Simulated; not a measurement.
## A series of single points on Al2O3

System: Al2O3 (P-3m1, 5 atoms in the cell).
Method: Kohn-Sham DFT of a periodic cell, LDA, all-electron LAPW, scalar-relativistic, no spin polarisation.

The 7 runs differ only in the geometry, by an even scaling of the cell at fixed fractional positions. The structure derives from a Materials Project entry.

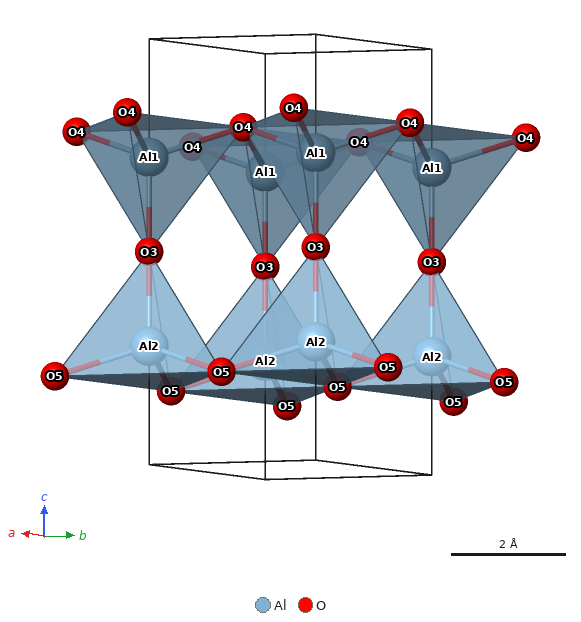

Figure 1. The structure of run 4 (polyhedral view of the cell of the calculation, seen at an oblique angle; polyhedra are completed across the faces of the cell; atoms are numbered from 1 in the order of the input).

**Input of run 4**
```yaml
crystal:
  lattice:
    - [3.017482544, 0.0, 0.0]
    - [-1.508741272, 2.6132165386, 0.0]
    - [0.0, 0.0, 7.5746360022]
  atoms:
    - { symbol: Al, position: [0.0, 0.0, 0.722049] }
    - { symbol: Al, position: [0.0, 0.0, 0.277951] }
    - { symbol: O, position: [0.0, 0.0, 0.5] }
    - { symbol: O, position: [0.6666666667, 0.3333333333, 0.800546] }
    - { symbol: O, position: [0.3333333333, 0.6666666667, 0.199454] }
kpoints:
  mp_grid: { grid: [10, 10, 4] }
scf:
  occupations: { method: fermi_dirac, width: 0.05 }
hamiltonian:
  xc: lda
  pseudopotentials: { kind: all_electron, lapw: { basis_error: 0.002 } }
output:
  forces: true
  stress: true
  eigenvalues: true
```

Command:
```bash
dft run input.yaml --threads 4 --pin off --max-ram 12288MiB --backend cpu --events-out ev --progress --plain --runs-dir out
```

Lattice vectors (Å) and fractional positions of run 4:
```
   3.017483    0.000000    0.000000
  -1.508741    2.613217    0.000000
   0.000000    0.000000    7.574636
Al  0.000000  0.000000  0.722049
Al  0.000000  0.000000  0.277951
O   0.000000  0.000000  0.500000
O   0.666667  0.333333  0.800546
O   0.333333  0.666667  0.199454
```

Run 5 differs from it as follows:
```diff
-    - [3.017482544, 0.0, 0.0]
-    - [-1.508741272, 2.6132165386, 0.0]
-    - [0.0, 0.0, 7.5746360022]
+    - [3.0374664545, 0.0, 0.0]
+    - [-1.5187332272, 2.6305231128, 0.0]
+    - [0.0, 0.0, 7.6248006165]
```

**Results, with one run withheld**

| run | volume per atom (Å³) | free energy per atom, from the lowest run given (meV) | pressure (GPa) | gap on the mesh (eV) |
| --- | --- | --- | --- | --- |
| 1 | 11.229 | 0.41 | 2.21 | 2.68 |
| 2 | 11.468 | 0.00 | −1.59 | 2.52 |
| 3 | 11.707 | 4.97 | −5.01 | 2.37 |
| 4 | 11.946 | 14.78 | −8.09 | 2.23 |
| 5 | 12.185 | ? | ? | ? |
| 6 | 12.424 | 47.06 | −13.36 | 1.96 |
| 7 | 12.662 | 68.68 | −15.60 | 1.83 |

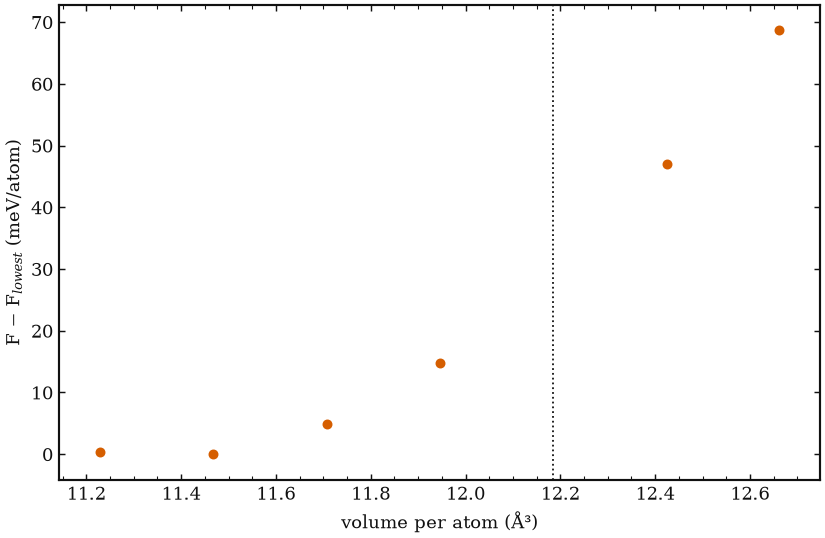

Figure 2. Free energy per atom of the runs given; the dotted line marks run 5.

Estimate the energy of run 5 from the others.

A cubic polynomial in V^(−2/3) (the Birch–Murnaghan form), fitted to the 6 runs given, misses them by at most 0.01 meV per atom. With x = V^(−2/3) − 0.19198 Å⁻², it reads F = 11.981 − 4271.4 x + 3.6603e+05 x² − 1.4274e+05 x³ (meV per atom). At run 5 it gives 28.94 meV per atom, and the run itself gives 28.96. The slope of the fit gives a pressure −dF/dV of −10.87 GPa there, and the run prints −10.86 GPa. The fit has its minimum at 11.364 Å³ per atom, where V d²F/dV² gives 178 GPa. Cell shape and fractional positions are held, so this is the stiffness under even scaling; the relaxed bulk modulus wasn't computed and can be far lower in a crystal of layers, chains or molecules like this one. The gap on the mesh goes, without turning, from 2.68 eV in run 1 to 1.83 eV in run 7; run 5 has 2.09 eV. These are gaps of this functional on this mesh, which can miss the band edges; they aren't the measured gap.

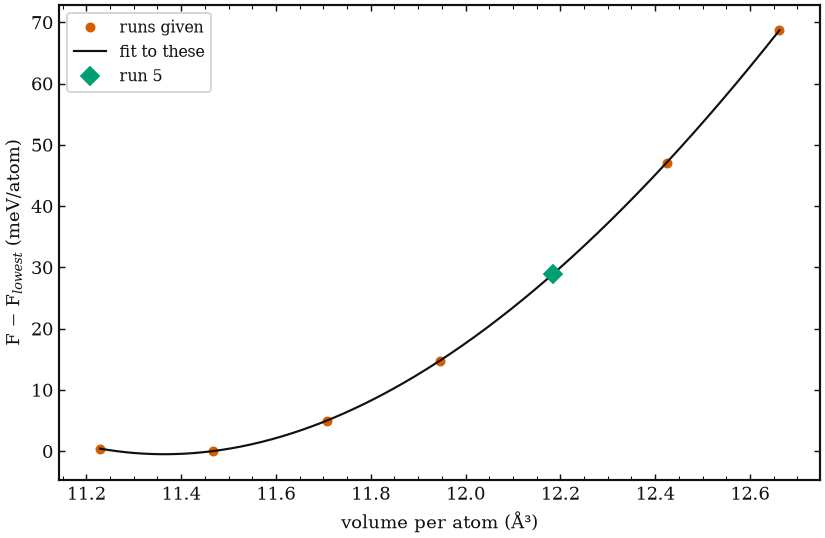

Figure 3. The fit and the withheld run.

**Output, shortened to warnings, some set-up lines, iterations and results (run 5)**
```
Basis set: ecut = 462.25736081561934 eV, 1395 PW (Γ), exchange–correlation at level 2
Symmetry: 12 space group operations
k-points: 50 of 400
Initial density: superposition of atomic densities (chi_scale 0.1, normalization cell, long waves kept (reshape's long-wave potential 0.23 eV rms))
[...]
SCF iter   1: F=—  HF=-19286.782705 eV  |F-HF|=—  |Δ(HF+E_count)|=         —  Δρ=1.34e-1  dr2=1.24e1  ethr=2.71e-2  ⟨swp⟩=2.0  Hψ=9599  notcnv=0
SCF iter   2: F=—  HF=-19281.673325 eV  |F-HF|=—  |Δ(HF+E_count)|=    5.11e0  Δρ=3.19e-2  dr2=5.31e-1  ethr=1.15e-3  ⟨swp⟩=2.3  Hψ=7534  notcnv=0  defer=1
SCF iter   3: F=—  HF=-19281.329479 eV  |F-HF|=—  |Δ(HF+E_count)|=   3.44e-1  Δρ=2.52e-2  dr2=5.23e-1  ethr=1.15e-3  ⟨swp⟩=3.0  Hψ=4470  notcnv=0
SCF iter   4: F=—  HF=-19281.184642 eV  |F-HF|=—  |Δ(HF+E_count)|=         —  Δρ=4.53e-3  dr2=1.10e-2  ethr=1.14e-3  ⟨swp⟩=2.9  Hψ=4201  notcnv=0
SCF iter   5: F=—  HF=-19281.180513 eV  |F-HF|=—  |Δ(HF+E_count)|=   4.13e-3  Δρ=2.65e-3  dr2=3.69e-3  ethr=2.40e-5  ⟨swp⟩=3.0  Hψ=4565  notcnv=0
SCF iter   6: F=—  HF=-19281.179066 eV  |F-HF|=—  |Δ(HF+E_count)|=   1.45e-3  Δρ=4.60e-4  dr2=1.88e-4  ethr=8.02e-6  ⟨swp⟩=3.0  Hψ=4168  notcnv=0
SCF iter   7: F=—  HF=-19281.179105 eV  |F-HF|=—  |Δ(HF+E_count)|=   3.95e-5  Δρ=1.17e-4  dr2=7.72e-6  ethr=4.08e-7  ⟨swp⟩=2.3  Hψ=4026  notcnv=0
SCF iter   8: F=—  HF=-19281.179112 eV  |F-HF|=—  |Δ(HF+E_count)|=   7.09e-6  Δρ=2.26e-5  dr2=3.98e-7  ethr=1.68e-8  ⟨swp⟩=3.0  Hψ=4171  notcnv=0
SCF iter   9: F=-19281.179112 eV  HF=-19281.179112 eV  |F-HF|=1.58e-8  |Δ(HF+E_count)|=   2.75e-8  Δρ=5.39e-6  dr2=1.87e-8  ethr=8.66e-10  ⟨swp⟩=2.3  Hψ=4022  notcnv=0
SCF 1 converged in 9 iterations: F = -19281.179112 eV  dr2 = 1.87e-8
SCF converged after 9 iterations
Free energy (F): -19281.179112 eV
Harris-Foulkes:  -19281.179112 eV  (|F-HF|=1.58e-8)
Internal energy: -19281.179112 eV  (E = F + TS)
E sigma→0 (E₀):  -19281.179112 eV
Fermi energy:    6.580282 eV
--- Per-component energies (eV) ---
  E_band       = -4090.799609
  E_kinetic    = 19260.631976
  E_xc         = -1626.829485
  E_electrostatic = -36914.981603  (all electrons and nuclei)
  E_smearing   = -0.000000  (= −TS)
  E_closure    = 0.000000  (closes the sum)
  E_atoms      = -19241.464083  (free atoms, spherical and without spin; not in F)
  Σ components = -19281.179112   (vs F -19281.179112, Δ=0.00e0)
  Basis errors (estimates in eV, not in F): energy 1.0e-3 per atom: plane waves 9.4e-4 (5.9e-4 summed), levels above the bands 2.6e-77, relativity 1.5e-8, radial functions 7.5e-5, core shells 4.3e-10; eigenvalues (radial functions only) 1.1e-5; not estimated: angular momenta, meshes, grids; target …
--- Forces (eV/Å), atoms counted from 1 ---
  atom   1  Al     0.00000000     0.00000000    -0.35620877
  atom   2  Al    -0.00000000    -0.00000000     0.35620877
  atom   3  O     -0.00000000    -0.00000000     0.00000000
  atom   4  O     -0.00000000    -0.00000000    -0.60999715
  atom   5  O      0.00000000     0.00000000     0.60999715
  max |Σ_I F_I| component: 2.78e-17 eV/Å
--- Stress (GPa, compression-positive) ---
      -10.670461       0.000000      -0.000000
        0.000000     -10.670461       0.000000
       -0.000000       0.000000     -11.246381
  P = ⅓ Tr σ = -10.8624 GPa (-108.624 kbar)
```

Cost: 7 timed runs behind this (LDA single point; inputs of 5 atoms) took 6.7 to 7.7 s of wall time each (median 6.8 s), on 4 threads of Intel Xeon Platinum 8488C (Sapphire Rapids). The hosts were shared with other jobs. The program was a development build.
